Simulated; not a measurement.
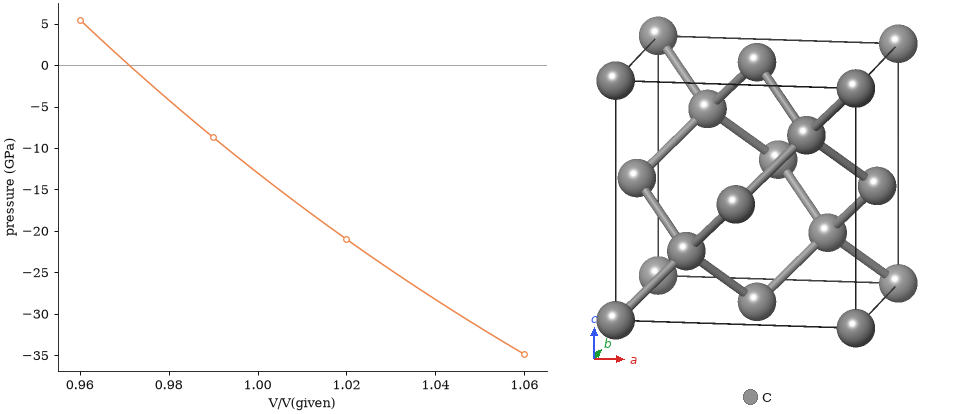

Figure. Pressure against V/V(given) for C, space group Fd-3m (No. 227). The conventional cell is drawn beside the plot.

V(given) is 5.67 Å³/atom.

The pressure falls from 5.5 GPa at V/V(given) 0.96 to −34.9 GPa at 1.06, and changes sign near 0.97.

Calculation: periodic Kohn-Sham DFT of a crystal at fixed atoms, scaled to the stated factor times the given cell; pressure positive in compression. Level: LDA.

- method: all-electron PAW
- relativity: scalar
- k mesh: 20×20×20
- occupations: Fermi–Dirac
- smearing width: 0.08 eV
- nucleus: Gaussian

Cell as given: a = 2.522 Å, b = 2.522 Å, c = 2.522 Å, α = 60.00°, β = 60.00°, γ = 60.00°; 2 atoms.

Keep in mind: cell far from its zero-pressure volume.

Input of one of the runs behind the figure:
```
crystal:
  lattice:
    - [0.0, 1.7952109402, 1.7952109402]
    - [1.7952109402, 0.0, 1.7952109402]
    - [1.7952109402, 1.7952109402, 0.0]
  atoms:
    - { symbol: C, position: [0.5, 0.5, 0.5] }
    - { symbol: C, position: [0.75, 0.75, 0.75] }
kpoints:
  mp_grid: { grid: [20, 20, 20] }
scf:
  occupations: { method: fermi_dirac, width: 0.08 }
hamiltonian:
  xc: lda
  pseudopotentials: { kind: all_electron, datasets: crystal }
output:
  forces: true
  stress: true
  eigenvalues: true
  efg: { contact_densities: true }
```

Run as:
```bash
dft run input.yaml --threads 1 --pin off --max-ram 3072MiB --backend cpu --events-out ev --progress --plain --runs-dir out
```

Cost: 4 timed runs behind this (inputs of 2 atoms) took 7.6 to 8.8 s of wall time each, on one thread of Intel Xeon Platinum 8488C (Sapphire Rapids). The hosts were shared, so the times are rough. The program was a development build.
